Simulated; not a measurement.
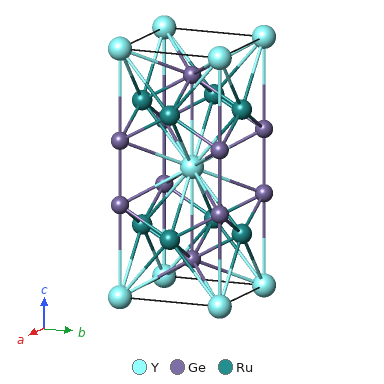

System: YGe₂Ru₂, space group I4/mmm (No. 139). The picture shows the conventional cell.

The given structure:
```cif
data_structure
_symmetry_space_group_name_H-M 'P 1'
_symmetry_Int_Tables_number 1
_cell_length_a 5.7307
_cell_length_b 5.7307
_cell_length_c 5.7307
_cell_angle_alpha 136.968
_cell_angle_beta 136.968
_cell_angle_gamma 62.487
_cell_volume 86.58
loop_
_atom_site_label
_atom_site_type_symbol
_atom_site_fract_x
_atom_site_fract_y
_atom_site_fract_z
_atom_site_occupancy
Y1 Y 0.00000 0.00000 0.00000 1
Ge1 Ge 0.37067 0.37067 0.00000 1
Ge2 Ge 0.62933 0.62933 0.00000 1
Ru1 Ru 0.75000 0.25000 0.50000 1
Ru2 Ru 0.25000 0.75000 0.50000 1
```

How it was computed, with an electronic-structure code: third-order Birch-Murnaghan fit to density functional energies at scaled volumes of the given relaxed cell, shape and atoms relaxed at each volume (as far as symmetry leaves them free); energies count from the fitted minimum; plane waves with PAW datasets, Γ-centred k mesh. Level: PBEsol, no spin polarisation.

```csv
setting,value
wave cutoff,420 eV
k mesh,12×12×12
occupations,Gaussian
smearing width,0.1 eV
```

Describe the result: the energy above the minimum against volume. The volume takes the values 16.276, 16.796, 17.315, 17.835, 18.354 Å³/atom.

A third-order Birch–Murnaghan fit gives V0 = 17.32 Å³/atom, B0 = 147 GPa and B′ = 4.9. The energy above the minimum is 32.5 meV/atom at volume 16.276 Å³/atom and 25.4 meV/atom at 18.354 Å³/atom; the lowest computed point is at volume 17.315 Å³/atom (0.0 meV/atom), and no other minimum shows. The solid is metallic at every point.

```tsv
volume (Å³/atom)	energy above the minimum (meV/atom)
16.276	32.5
16.796	7.7
17.315	0.0
17.835	6.7
18.354	25.4
```

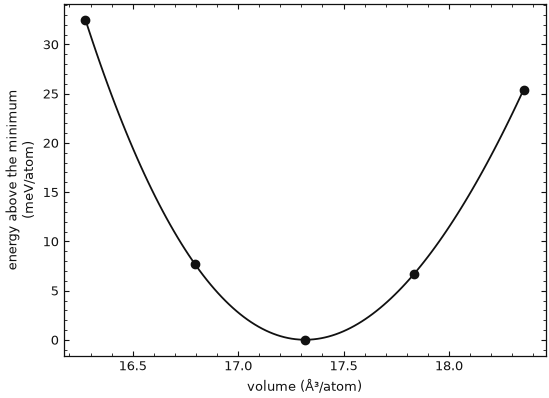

Wall times with 5 atoms in the input, where recorded: PBEsol fixed-volume relaxation (4 runs), 2.3 to 2.6 min each; PBEsol cell relaxation, 3.9 min. They ran on one thread of Arm Neoverse V1. Launch command: `dft run input.yaml --threads 1 --pin off --max-ram 2560MiB --backend cpu --events-out ev --progress --plain --runs-dir out`. This isn't a like-for-like benchmark. The hosts were shared with other jobs. The program was a development build.
